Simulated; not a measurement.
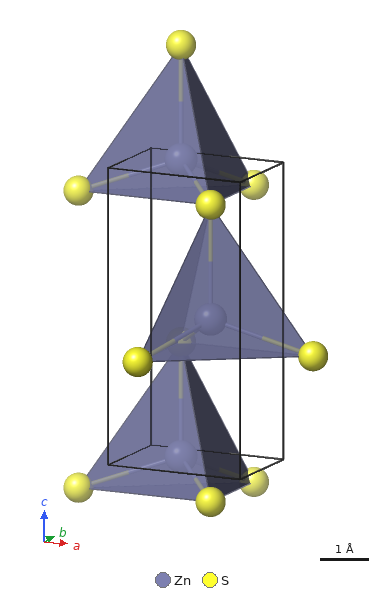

The image is a polyhedral drawing of a crystal, viewed slightly off an axis. The edges of the conventional unit cell are marked. Some neighbours outside the box are added. Cell: a = 3.861 Å, b = 3.861 Å, c = 6.316 Å, α = 90.00°, β = 90.00°, γ = 120.00°.

State composition, symmetry and coordination.

The compound is ZnS. Its lattice is primitive hexagonal, its space group P6_3mc (No. 186). The prototype is wurtzite. It has 4 atoms to the cell (2 Zn, 2 S). The polyhedra are ZnS4 tetrahedra; they share corners. Each Zn has four S in a tetrahedral arrangement at about 2.3 to 2.4 Å. About every S there are four Zn in a tetrahedral arrangement at about 2.3 to 2.4 Å. The bonds build a three-dimensional framework.

Its origin is a structure as deposited in the Crystallography Open Database. The cell was then strained or its atoms displaced on purpose. It went into a calculation with the program.

Cost: the run behind this (4 atoms in its input) took 41 s (wall time) on one thread of Intel Xeon Platinum 8488C (Sapphire Rapids), with a peak memory of 0.43 GiB. The host was shared, and the program was a development build.
